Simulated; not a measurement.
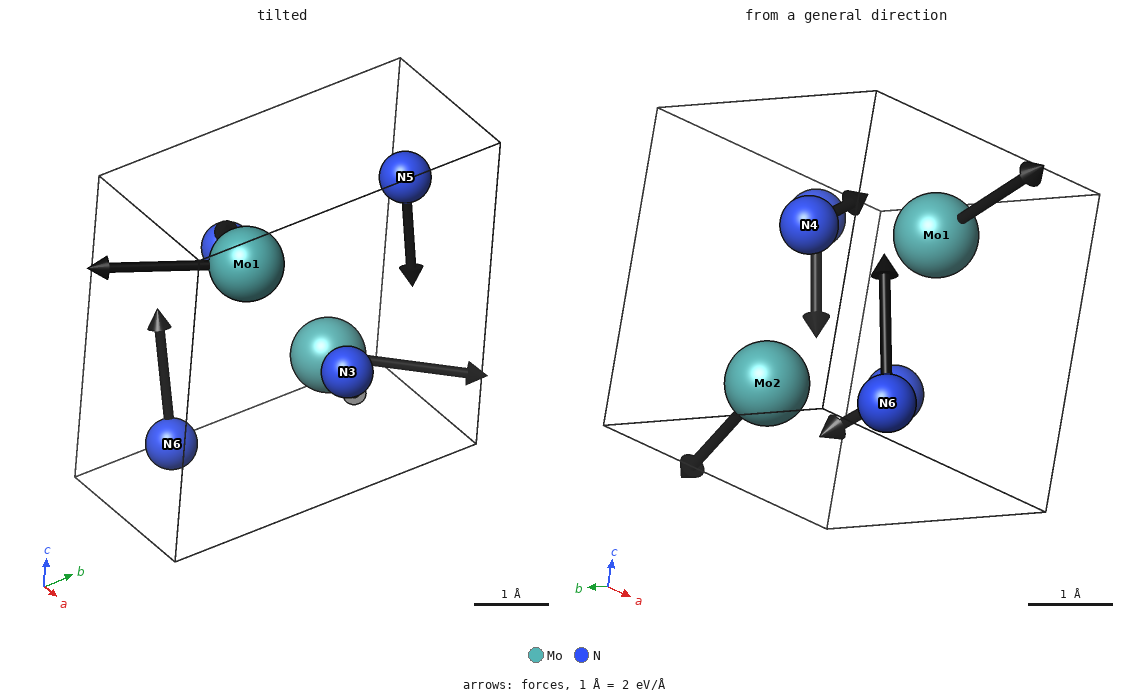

We look at a spheres-only model of the crystal slightly off an axis and from a general direction. The box is the cell (the run's own, in a reduced setting); atoms on or close to its faces, edges and corners are drawn wherever they repeat. The arrows are the computed forces on the atoms.

System: MoN$_{2}$. Computational set-up: unnamed code, DFT PBE, scalar-relativistic, plane waves, PAW, plane waves to 420 eV, k-points about 0.20 Å⁻¹ apart, Gaussian smearing of 0.15 eV, no spin polarisation.

Question: Are the atoms in equilibrium?

Answer: No. The atoms still feel forces of up to about 3.4 eV/Å, far above a usual threshold of 0.01 to 0.03 eV/Å.

Question: On average, how strongly is each element pushed?

Answer: Mean magnitudes: about Mo 3.4 eV/Å, N 2.1 eV/Å.

Starting structure: a structure listed in the Materials Project. The cell was then strained or its atoms displaced on purpose. It was run through an electronic-structure code as a DFT input.

Cost: the PBE single point behind this (6 atoms in its input) took 98 s of wall time on 2 threads of Intel Xeon at 2.5 GHz (Skylake/Cascade Lake), with a peak memory of 1 GiB. The host was shared, so the time is rough. The program was a development build.
